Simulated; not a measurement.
## Ge$_{25}$H$_{12}$: single-point calculation (part 2 of 2)

The same run, continued: Ge$_{25}$H$_{12}$ (slab, 37 atoms in the cell); DFT PBE+D3(BJ), scalar-relativistic, plane waves, PAW, no spin polarisation; cutoff 420 eV, 3×3×1 k-mesh, Gaussian smearing of 0.1 eV. The structure derives from an entry of the Crystallography Open Database. It belongs to a series of runs on one base structure; here: the whole at its places in the relaxed adsorbed structure.

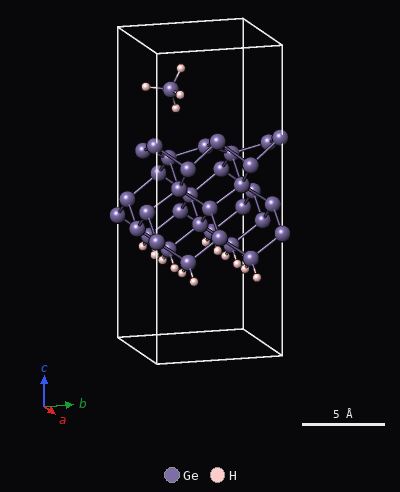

Figure 1. The structure (ball-and-stick view of the cell of the calculation, with the vacuum cut short, seen slightly off an axis; bonded neighbours outside the cell are drawn too).

Output, continued:
```
  k-point 0: bands = ["-25.4226", "-25.4160", "-25.3812", "-25.3755", "-25.3433", "-25.3378", "-25.2834", "-25.2751", "-25.2575", "-25.2531", "-25.0603", "-25.0562", "-25.0445", "-25.0409", "-25.0145", "-25.0135", "-24.9992", "-24.9840", "-24.9741", "-24.9717", "-24.9694", "-24.9634", "-24.9547", "-24.9539", "-24.9499", "-24.9424", "-24.9364", "-24.9314", "-24.9230", "-24.9146", "-24.9013", "-24.9011", "-24.8961", "-24.8938", "-24.8888", "-24.8852", "-24.8846", "-24.8798", "-24.8790", "-24.8717",
      "-24.8667", "-24.8596", "-24.8571", "-24.8558", "-24.8551", "-24.8465", "-24.8367", "-24.8362", "-24.8294", "-24.8249", "-24.8229", "-24.8220", "-24.8153", "-24.8098", "-24.8093", "-24.8086", "-24.8014", "-24.7987", "-24.7973", "-24.7909", "-24.7860", "-24.7828", "-24.7821", "-24.7788", "-24.7677", "-24.7596", "-24.7475", "-24.7379", "-24.7353", "-24.7283", "-24.7229", "-24.7159", "-24.7131", "-24.7064", "-24.6802", "-24.6783", "-24.6725", "-24.6711", "-24.6706", "-24.6692",
      "-24.6639", "-24.6579", "-24.6459", "-24.6260", "-24.6238", "-24.6177", "-24.6174", "-24.6132", "-24.6072", "-24.6053", "-24.6042", "-24.6017", "-24.6006", "-24.5992", "-24.5948", "-24.5833", "-24.5799", "-24.5776", "-24.5761", "-24.5719", "-24.5697", "-24.5678", "-24.5669", "-24.5632", "-24.5621", "-24.5609", "-24.5554", "-24.5553", "-24.5552", "-24.5430", "-24.5401", "-24.5397", "-24.5389", "-24.5280", "-24.5245", "-24.3970", "-24.3851", "-24.3837", "-24.3812", "-24.3713",
      "-24.3673", "-24.3215", "-24.3202", "-24.3189", "-24.2950", "-12.5483", "-11.7755", "-10.8853", "-10.8366", "-10.8313", "-10.7727", "-10.3969", "-10.2187", "-10.1184", "-10.1108", "-9.7306", "-9.2303", "-8.9304", "-8.9185", "-8.8701", "-8.6619", "-8.5765", "-7.4850", "-7.4546", "-7.2941", "-7.2222", "-7.0617", "-6.4451", "-6.0892", "-5.9110", "-5.5852", "-4.6913", "-4.4859", "-4.4242", "-4.4055", "-4.2373", "-3.8524", "-3.6853", "-3.6014", "-3.4471",
      "-3.3992", "-3.1887", "-3.1260", "-2.9801", "-2.9766", "-2.6663", "-2.5274", "-2.4096", "-2.3786", "-2.2717", "-2.1145", "-1.7875", "-1.5965", "-1.5709", "-1.5480", "-1.4131", "-1.3894", "-1.2962", "-1.0207", "-0.9355", "-0.7040", "-0.2491", "-0.0236", "0.1004", "0.3487", "0.7941", "0.8880", "0.9186", "1.1446", "1.2476", "1.2756", "1.6259", "1.6719", "1.7352", "1.8809", "2.3851", "2.5039", "2.5815", "2.7842", "2.8115",
      "2.9476", "2.9900", "3.0605", "3.1099", "3.2586", "3.4700", "3.5589", "3.6305", "3.7026", "3.7452", "3.8292", "3.8435", "4.0075", "4.0845", "4.1170", "4.1456", "4.2962", "4.4039"]
  k-point 1: bands = ["-25.4222", "-25.4164", "-25.3812", "-25.3757", "-25.3432", "-25.3378", "-25.2851", "-25.2806", "-25.2527", "-25.2494", "-25.0611", "-25.0599", "-25.0440", "-25.0430", "-25.0130", "-25.0121", "-24.9965", "-24.9893", "-24.9739", "-24.9723", "-24.9638", "-24.9602", "-24.9579", "-24.9537", "-24.9492", "-24.9446", "-24.9333", "-24.9317", "-24.9243", "-24.9154", "-24.9046", "-24.8990", "-24.8955", "-24.8943", "-24.8922", "-24.8885", "-24.8838", "-24.8818", "-24.8746", "-24.8680",
      "-24.8660", "-24.8640", "-24.8588", "-24.8571", "-24.8496", "-24.8447", "-24.8394", "-24.8331", "-24.8288", "-24.8269", "-24.8251", "-24.8211", "-24.8204", "-24.8139", "-24.8048", "-24.8024", "-24.7985", "-24.7974", "-24.7921", "-24.7895", "-24.7850", "-24.7806", "-24.7791", "-24.7779", "-24.7663", "-24.7619", "-24.7430", "-24.7399", "-24.7355", "-24.7319", "-24.7251", "-24.7215", "-24.7180", "-24.7095", "-24.6802", "-24.6786", "-24.6755", "-24.6711", "-24.6692", "-24.6686",
      "-24.6662", "-24.6492", "-24.6442", "-24.6240", "-24.6223", "-24.6189", "-24.6154", "-24.6119", "-24.6112", "-24.6071", "-24.6030", "-24.6011", "-24.6006", "-24.5996", "-24.5992", "-24.5938", "-24.5865", "-24.5786", "-24.5770", "-24.5759", "-24.5725", "-24.5675", "-24.5663", "-24.5629", "-24.5616", "-24.5608", "-24.5546", "-24.5544", "-24.5488", "-24.5420", "-24.5410", "-24.5361", "-24.5342", "-24.5267", "-24.5200", "-24.3940", "-24.3871", "-24.3845", "-24.3819", "-24.3702",
      "-24.3679", "-24.3291", "-24.3245", "-24.3060", "-24.2968", "-12.3252", "-11.6823", "-11.5672", "-11.0014", "-10.6654", "-10.6156", "-10.2802", "-10.1612", "-10.0313", "-10.0094", "-9.8943", "-9.8629", "-9.3052", "-9.2243", "-8.7147", "-8.0441", "-7.8686", "-7.5359", "-7.3406", "-7.3185", "-6.6684", "-6.6471", "-6.0735", "-6.0303", "-5.9843", "-5.8394", "-4.7620", "-4.6197", "-4.4117", "-4.4043", "-4.3609", "-3.9853", "-3.7475", "-3.6783", "-3.5896",
      "-3.4158", "-3.2234", "-3.2121", "-3.1106", "-3.0097", "-2.8631", "-2.7193", "-2.7057", "-2.6374", "-2.5274", "-2.3307", "-2.2925", "-1.9963", "-1.9697", "-1.8449", "-1.7924", "-1.6614", "-1.3702", "-1.1637", "-1.1021", "-0.7983", "0.0355", "0.4544", "0.5577", "0.8159", "0.9971", "1.0329", "1.4355", "1.5085", "1.6867", "1.7271", "1.9304", "2.1931", "2.2272", "2.3969", "2.5642", "2.6060", "2.9212", "2.9244", "2.9734",
      "3.1954", "3.2426", "3.2720", "3.3220", "3.3811", "3.5009", "3.5724", "3.6623", "3.7839", "3.8526", "3.9129", "3.9998", "4.0577", "4.0926", "4.1630", "4.2507", "4.3753", "4.4363"]
  k-point 2: bands = ["-25.4226", "-25.4160", "-25.3812", "-25.3755", "-25.3433", "-25.3378", "-25.2834", "-25.2751", "-25.2575", "-25.2531", "-25.0607", "-25.0562", "-25.0451", "-25.0409", "-25.0151", "-25.0144", "-25.0012", "-24.9863", "-24.9744", "-24.9732", "-24.9715", "-24.9645", "-24.9551", "-24.9541", "-24.9490", "-24.9419", "-24.9390", "-24.9377", "-24.9200", "-24.9125", "-24.9017", "-24.8945", "-24.8939", "-24.8907", "-24.8868", "-24.8826", "-24.8789", "-24.8761", "-24.8722", "-24.8689",
      "-24.8665", "-24.8620", "-24.8572", "-24.8533", "-24.8486", "-24.8461", "-24.8373", "-24.8347", "-24.8327", "-24.8264", "-24.8240", "-24.8229", "-24.8200", "-24.8103", "-24.8089", "-24.8072", "-24.8040", "-24.8001", "-24.7977", "-24.7914", "-24.7821", "-24.7804", "-24.7787", "-24.7777", "-24.7695", "-24.7605", "-24.7564", "-24.7547", "-24.7457", "-24.7352", "-24.7227", "-24.7131", "-24.7064", "-24.7054", "-24.6802", "-24.6766", "-24.6725", "-24.6711", "-24.6692", "-24.6675",
      "-24.6632", "-24.6578", "-24.6443", "-24.6261", "-24.6238", "-24.6188", "-24.6174", "-24.6108", "-24.6071", "-24.6055", "-24.6033", "-24.6012", "-24.6006", "-24.5992", "-24.5945", "-24.5832", "-24.5798", "-24.5775", "-24.5761", "-24.5719", "-24.5699", "-24.5675", "-24.5668", "-24.5634", "-24.5619", "-24.5610", "-24.5551", "-24.5550", "-24.5546", "-24.5435", "-24.5399", "-24.5396", "-24.5393", "-24.5284", "-24.5245", "-24.3970", "-24.3851", "-24.3837", "-24.3812", "-24.3712",
      "-24.3673", "-24.3215", "-24.3202", "-24.3189", "-24.2950", "-12.3814", "-11.7694", "-11.4467", "-10.8611", "-10.6067", "-10.5656", "-10.3234", "-10.1927", "-9.9657", "-9.9490", "-9.8684", "-9.8116", "-9.6583", "-9.5119", "-8.2877", "-7.8369", "-7.8159", "-7.7362", "-7.5157", "-7.2486", "-7.1526", "-6.8682", "-6.6761", "-5.7036", "-5.3411", "-5.1165", "-4.7076", "-4.5971", "-4.4921", "-4.4099", "-4.3270", "-4.1585", "-3.7659", "-3.7480", "-3.4850",
      "-3.4322", "-3.3912", "-3.3272", "-3.1814", "-3.0958", "-2.8622", "-2.8194", "-2.7663", "-2.5415", "-2.4019", "-2.3298", "-2.2327", "-2.1824", "-1.9628", "-1.8615", "-1.5247", "-1.4927", "-1.3029", "-0.9519", "-0.9291", "-0.5672", "-0.1300", "-0.0610", "0.2529", "0.9418", "1.0798", "1.1964", "1.3355", "1.3456", "1.5391", "1.5637", "1.9015", "2.0324", "2.1864", "2.3250", "2.3951", "2.4816", "2.7319", "2.7388", "3.0257",
      "3.0816", "3.1161", "3.2203", "3.2447", "3.3041", "3.4295", "3.7048", "3.7344", "3.7833", "3.8605", "3.9388", "4.0271", "4.1704", "4.2156", "4.2958", "4.3171", "4.4147", "4.4858"]
  k-point 4: bands = ["-25.4222", "-25.4164", "-25.3812", "-25.3757", "-25.3432", "-25.3378", "-25.2851", "-25.2806", "-25.2527", "-25.2494", "-25.0614", "-25.0600", "-25.0444", "-25.0431", "-25.0139", "-25.0132", "-24.9986", "-24.9916", "-24.9736", "-24.9718", "-24.9667", "-24.9636", "-24.9600", "-24.9511", "-24.9487", "-24.9436", "-24.9376", "-24.9359", "-24.9207", "-24.9134", "-24.9033", "-24.8989", "-24.8917", "-24.8902", "-24.8882", "-24.8836", "-24.8811", "-24.8778", "-24.8721", "-24.8674",
      "-24.8640", "-24.8630", "-24.8539", "-24.8521", "-24.8480", "-24.8442", "-24.8395", "-24.8360", "-24.8308", "-24.8271", "-24.8247", "-24.8213", "-24.8185", "-24.8175", "-24.8081", "-24.8063", "-24.7995", "-24.7976", "-24.7938", "-24.7896", "-24.7819", "-24.7805", "-24.7746", "-24.7740", "-24.7673", "-24.7623", "-24.7570", "-24.7543", "-24.7429", "-24.7383", "-24.7225", "-24.7179", "-24.7166", "-24.7093", "-24.6802", "-24.6761", "-24.6732", "-24.6711", "-24.6692", "-24.6669",
      "-24.6653", "-24.6488", "-24.6433", "-24.6240", "-24.6222", "-24.6187", "-24.6160", "-24.6119", "-24.6094", "-24.6072", "-24.6023", "-24.6006", "-24.6002", "-24.5994", "-24.5992", "-24.5935", "-24.5870", "-24.5785", "-24.5768", "-24.5757", "-24.5723", "-24.5674", "-24.5664", "-24.5630", "-24.5616", "-24.5607", "-24.5544", "-24.5541", "-24.5486", "-24.5420", "-24.5413", "-24.5362", "-24.5344", "-24.5268", "-24.5201", "-24.3939", "-24.3871", "-24.3845", "-24.3819", "-24.3702",
      "-24.3679", "-24.3291", "-24.3245", "-24.3060", "-24.2968", "-12.1543", "-11.5525", "-11.4972", "-11.2372", "-10.9370", "-10.6628", "-10.6530", "-10.2569", "-10.1312", "-10.0727", "-9.7233", "-9.6723", "-9.3425", "-8.9607", "-8.4177", "-8.2834", "-7.9319", "-7.5798", "-7.1362", "-7.0299", "-6.7322", "-6.4813", "-5.9868", "-5.7930", "-5.3216", "-5.1794", "-4.8141", "-4.6256", "-4.4357", "-4.4126", "-4.4016", "-4.2099", "-3.9600", "-3.8985", "-3.7801",
      "-3.7647", "-3.4920", "-3.4393", "-3.3444", "-3.2017", "-3.0947", "-2.9037", "-2.8827", "-2.7434", "-2.5478", "-2.5260", "-2.4617", "-2.2856", "-2.2238", "-1.9588", "-1.9430", "-1.7900", "-1.5164", "-1.4490", "-1.3089", "-0.7625", "0.1655", "0.6658", "0.8897", "1.0322", "1.3878", "1.6818", "1.8755", "2.0070", "2.1564", "2.2332", "2.2516", "2.3821", "2.4903", "2.5277", "2.6397", "2.7711", "2.8956", "2.9733", "3.0998",
      "3.1614", "3.2371", "3.3372", "3.4544", "3.5855", "3.6199", "3.6658", "3.8058", "3.8554", "3.8969", "4.0170", "4.0740", "4.1727", "4.2563", "4.3506", "4.4074", "4.4463", "4.5719"]
```

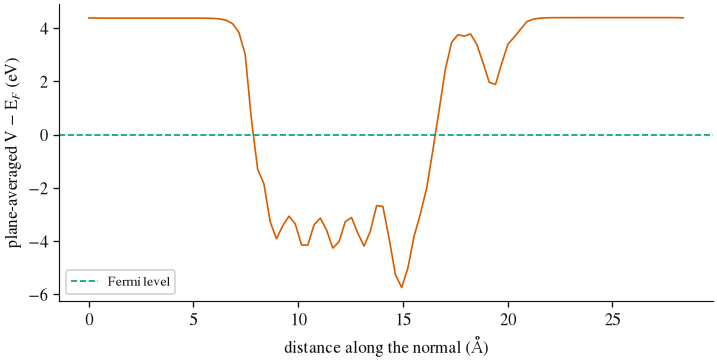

Figure 2. Plane average of the electrostatic potential energy of an electron across the cell, from the Fermi level. The vacuum level lies 4.40 eV above the Fermi level.

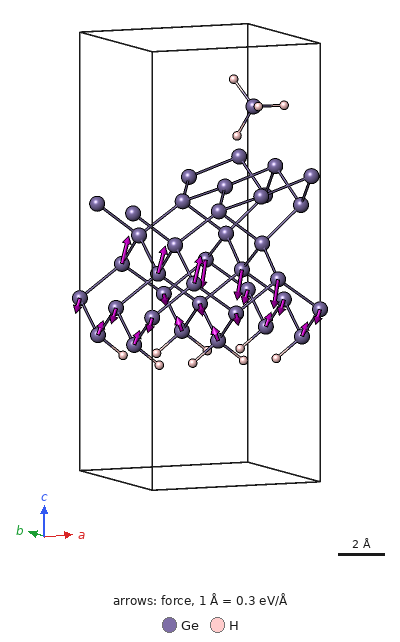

Figure 3. Forces on the atoms as pink arrows (ball-and-stick view of the cell of the calculation, with the vacuum cut short, seen slightly off an axis); the smallest are left out. The largest act on Ge9 (0.42 eV/Å); Ge10 (0.40 eV/Å); Ge11, Ge12 (0.39 eV/Å); Ge2, Ge7 (0.23 eV/Å), among others. Atoms are counted from 1 in the order of the input and aren't labelled in the picture. The geometry is not a stationary point of this energy.

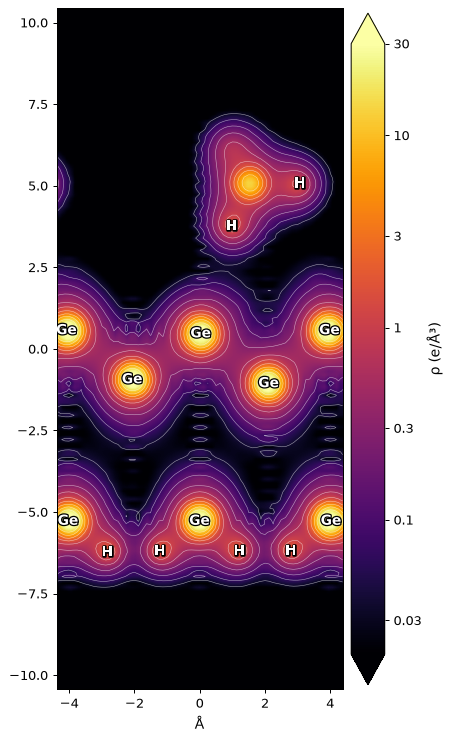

Figure 4. Valence charge density (pseudo) on the (010) plane of the calculation cell, a cut from vacuum to vacuum. The section cuts through Ge and H sites. Ge–H (1.54 Å): the density is about 1.1 e/Å³ at the midpoint, with its minimum of 0.9 e/Å³ about 0.9 Å from Ge. Ge–Ge (2.51 Å): the density is about 0.46 e/Å³ at the midpoint. Ge–Ge (2.53 Å): the density is about 0.44 e/Å³ at the midpoint. The density dies away to nearly zero in the vacuum. The fields are those of the smooth PAW valence density.

Timing: the PBE+D3(BJ) single point behind this (37 atoms in its input) took 15 s of wall time on 8 threads of Intel Xeon 6975P-C (Granite Rapids), with a peak memory of 7.7 GiB. Launch command: `dft run input.yaml --threads 8 --pin off --max-ram 20480MiB --backend cpu --events-out ev --progress --plain --runs-dir out`. The host was shared, and the program was a development build.
